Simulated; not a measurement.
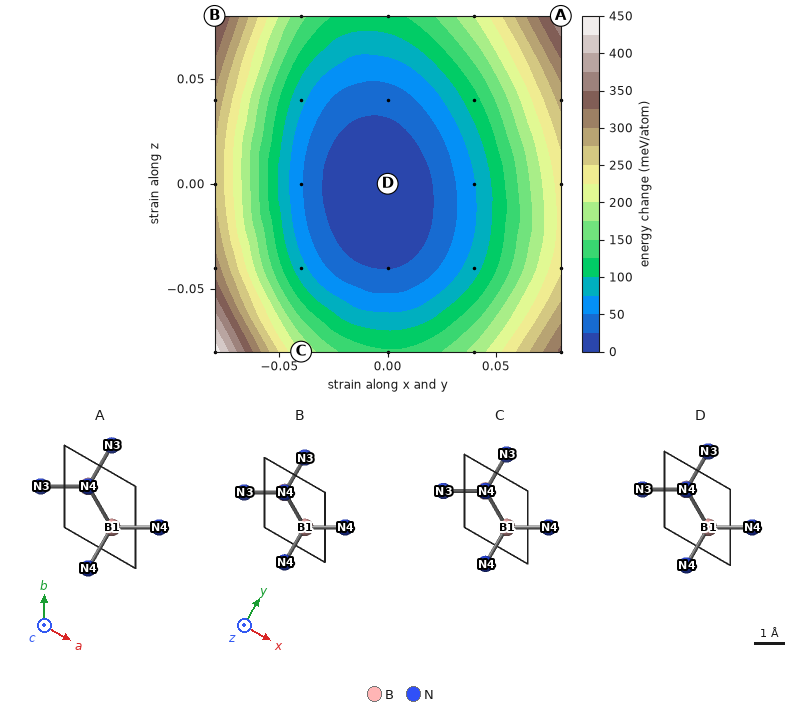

A crystal of BN (P6_3mc): the cell is strained equally along x and y and separately along z, with the atoms kept at their fractional coordinates. x, y and z are the Cartesian axes of the input. The map is interpolated between the computed points (dots). The lettered frames are marked on it. Style: ball-and-stick. Shown: the cell of the calculation, along the c axis.

All numbers below come from an electronic-structure code, DFT PBEsol, scalar-relativistic, plane waves, PAW. Set-up: plane-wave cutoff 420 eV; k-point mesh 12 × 12 × 6; occupations gaussian; smearing width 0.05 eV; no spin polarisation. Energies (free energies at the smearing named) are counted from the cell as listed in its source, which wasn't relaxed.

What does the map show?

In pairs of (strain along x and y; strain along z): the lowest computed point lies at (0.000, 0.000) (0 meV/atom), the highest at (−0.080, −0.080) (440 meV/atom).  Over the ranges scanned the energy rises more along the first axis, the in-plane strain. The pressure runs from −60.0 GPa at (0.080, 0.080) to 138.1 GPa at (−0.080, −0.080). The frames lie at A (0.080, 0.080): 372 meV/atom, B (−0.080, 0.080): 362 meV/atom, C (−0.040, −0.080): 198 meV/atom, D (0.000, 0.000): 0 meV/atom.

The computed points:

Rows: strain along x and y; columns: strain along z; values in meV/atom.

```tsv
	−0.080	−0.040	0.000	0.040	0.080
−0.080	440	315	274	295	362
−0.040	198	84	52	82	157
0.000	127	24	0	36	117
0.040	184	89	73	115	200
0.080	330	245	236	283	372
```

Time and hardware: 25 of the runs behind this (PBEsol single point; inputs of 4 atoms) took 2.9 to 5.5 s of wall time each (median 4 s), on one thread of Intel Xeon at 2.5 GHz (Skylake/Cascade Lake). Launch command: `dft run input.yaml --threads 1 --pin off --max-ram 2560MiB --backend cpu --events-out ev --progress --plain --runs-dir out`. The hosts were shared, and the program was a development build.
